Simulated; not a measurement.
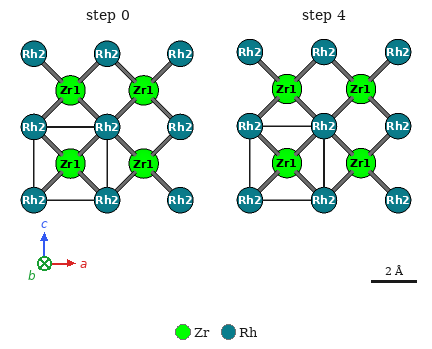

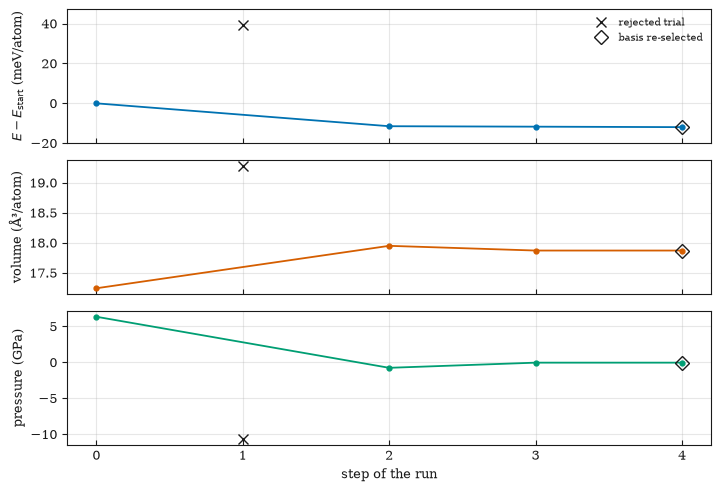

First and last geometry of a relaxation of solid ZrRh (set up in Pm-3m), with the history of the run. Style: ball-and-stick. Shown: the cell of the calculation, repeated 2 × 1 × 2 with one cell outlined, along the b axis.

These are results of DFT PBE, scalar-relativistic, plane waves, PAW, not measurements.

The input:
```yaml
crystal:
  lattice:
    - [3.255, 0.0, 0.0]
    - [0.0, 3.255, 0.0]
    - [0.0, 0.0, 3.255]
  atoms:
    - { symbol: Zr, position: [0.5, 0.5, 0.5] }
    - { symbol: Rh, position: [0.0, 0.0, 0.0] }
basis:
  ecutwfc: 420
kpoints:
  mp_grid: { grid: [12, 12, 12] }
hamiltonian:
  xc: pbe
scf:
  occupations: { method: gaussian, width: 0.1 }
output:
  forces: true
  stress: true
  eigenvalues: true
relax:
  adjacent_minimum: "off"
  f_tol: 0.02
  max_steps: 70
  cell: { stress_tol: 0.1 }
```

Run as
```bash
dft run input.yaml --threads 2 --pin off --max-ram 5120MiB --backend cpu --events-out ev --progress --plain --runs-dir out
```

Q: Read the history and describe the run.

A: It converged. The atoms keep their places relative to the cell (all moves are under 0.005 Å). Cell: a = b = c 3.255 → 3.294 Å (+1.2 %). Volume +3.6 %. Among the contacts that change: Zr1–Zr1 3.255 → 3.294 Å, Zr1–Rh2 2.819 → 2.853 Å. The space group stays Pm-3m (No. 221). Over 2 accepted moves (4 points after the start) the energy falls by 11.9 meV per atom. All forces vanish by symmetry, so only the cell relaxes. Pressure: 6.34 GPa at the start and −0.04 GPa at the end. The line search rejected the trial step at point 1 of the run. The SCF was repeated once at an unchanged geometry on a basis and grid sized afresh for the cell, which shifted the energy by 0.2 meV per atom at most.

```
step  E − E(0), meV/atom  pressure, GPa  volume, Å³/atom                      note
   0                0.00           6.34           17.243                          
   1               39.27         -10.69           19.282                  rejected
   2              -11.48          -0.76           17.950                          
   3              -11.71          -0.04           17.871                          
   4              -11.95          -0.04           17.871  same geometry, new basis
```

The PBE cell relaxation behind this (2 atoms in its input) took 6.8 s of wall time on 2 threads of Arm Neoverse V2, with a peak memory of 0.36 GiB. The host was shared, so the time is rough. The program was a development build.
